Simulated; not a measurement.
Input

```
crystal:
  lattice:
    - [3.2368077353, 0.0, 0.0]
    - [0.0, 3.9239970084, 0.0]
    - [0.0, 0.0, 8.0513343317]
  atoms:
    - { symbol: Ti, position: [0.0, 0.5, 0.0938318431] }
    - { symbol: Ti, position: [0.5, 0.0, 0.9061681569] }
    - { symbol: "N", position: [0.5, 0.5, 0.9515288987] }
    - { symbol: "N", position: [0.0, 0.0, 0.0484711013] }
    - { symbol: Cl, position: [0.5, 0.5, 0.3196346619] }
    - { symbol: Cl, position: [0.0, 0.0, 0.6803653381] }
basis:
  ecutwfc: 420
kpoints:
  mp_grid: { grid: [12, 10, 6] }
hamiltonian:
  xc: pbesol
scf:
  occupations: { method: gaussian, width: 0.02 }
output:
  forces: true
  stress: true
  eigenvalues: true
  write_density: true
  write_potential: true
  elf: true
  volumetric_format: npy
relax:
  adjacent_minimum: "off"
  f_tol: 0.005
  max_steps: 80
  cell: { stress_tol: 0.05 }
```

Launched as:

```sh
dft run input.yaml --threads 4 --pin off --max-ram 10240MiB --backend cpu --events-out ev --progress --plain --runs-dir out
```

Below, planes, directions and counts refer to the conventional cell (a = 3.23 Å, b = 3.92 Å, c = 8.27 Å, α = 90.00°, β = 90.00°, γ = 90.00°).

The fields are those of the run's last geometry, not of the input's.

Space group Pmmn; computed without spin polarisation.

Level of theory: DFT PBEsol, scalar-relativistic, plane waves, PAW.

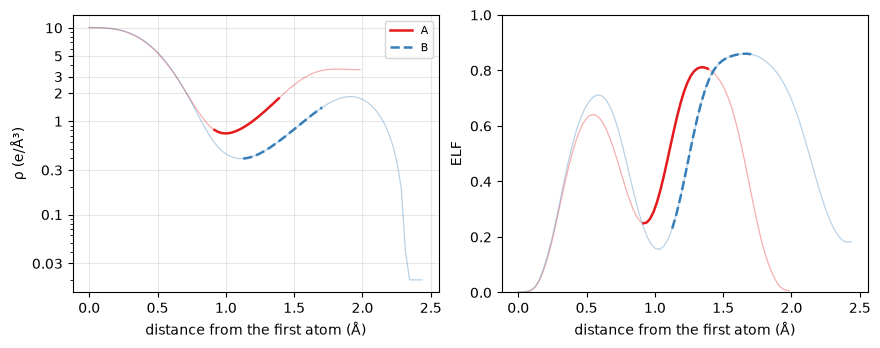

TiNCl. Valence pseudo-density and electron localisation function along straight lines between neighbouring atoms. Thin, pale parts lie inside the atomic spheres.

Core electrons are frozen (PAW), and the valence fields are smoothed inside the atomic spheres.

Which curve belongs to which contact (Ti–Cl and Ti–N)? The first atom named is at distance zero.

Answer. Curve A: Ti–N (1.98 Å): ρ is about 0.74 e/Å³ halfway; the ELF peaks at about 0.80 in the valence shell of N, 0.6 Å from its nucleus, and is about 0.30 at the midpoint (no localised pair shows between them). Curve B: Ti–Cl (2.44 Å): the density is about 0.43 e/Å³ at the midpoint; the ELF peaks at about 0.85 in the valence shell of Cl, 0.8 Å from its nucleus, and is about 0.40 at the midpoint.
